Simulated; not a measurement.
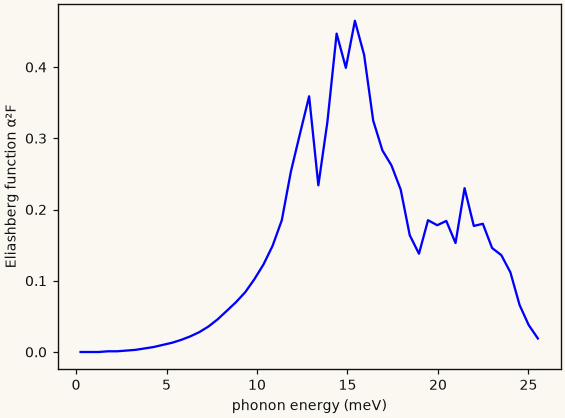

The plot gives the computed Eliashberg function α²F against phonon energy.

Computed with an electronic-structure code: plane-wave density functional theory, PAW datasets, Methfessel-Paxton smearing 0.2 eV: Eliashberg function alpha2F from a displaced supercell, averaged over each step of the axis. Level: PBEsol, no spin polarisation.

For which of these solids was it computed?
A. SrHg, Pm-3m (No. 221), 30.0 Å³/atom
B. K, Im-3m (No. 229), 71.2 Å³/atom
C. Ir, Fm-3m (No. 225), 14.1 Å³/atom
D. IrPt, R-3m (No. 166), 14.5 Å³/atom

D, IrPt: Eliashberg function α²F from 0.000 to 0.465. The others give: SrHg, Eliashberg function α²F from 0.000 to 0.460; Ir, Eliashberg function α²F from 0.000 to 0.713; K, Eliashberg function α²F from 0.000 to 0.238.

For Ir, limits of the calculation: no spin-orbit coupling, which matters for these elements; not converged in the fine mesh; small supercell, couplings not converged in it.

For IrPt, limits of the calculation: no spin-orbit coupling, which matters for these elements; not converged in the fine mesh; small supercell, couplings not converged in it.

For K, limits of the calculation: not converged in the fine mesh; small supercell, couplings not converged in it.

For SrHg, limits of the calculation: no spin-orbit coupling, which matters for these elements; not converged in the fine mesh; small supercell, couplings not converged in it.

Cost: 4 timed runs behind this (PBEsol phonon) needed 51 s to 20 min of wall time each, on 8 threads of various AMD EPYC and Arm Neoverse processors. Launch command: `dft run input.yaml --threads 8 --pin off --max-ram 15360MiB --backend cpu --events-out ev --progress --plain --runs-dir out`. The hosts were shared with other jobs. The program was a development build.
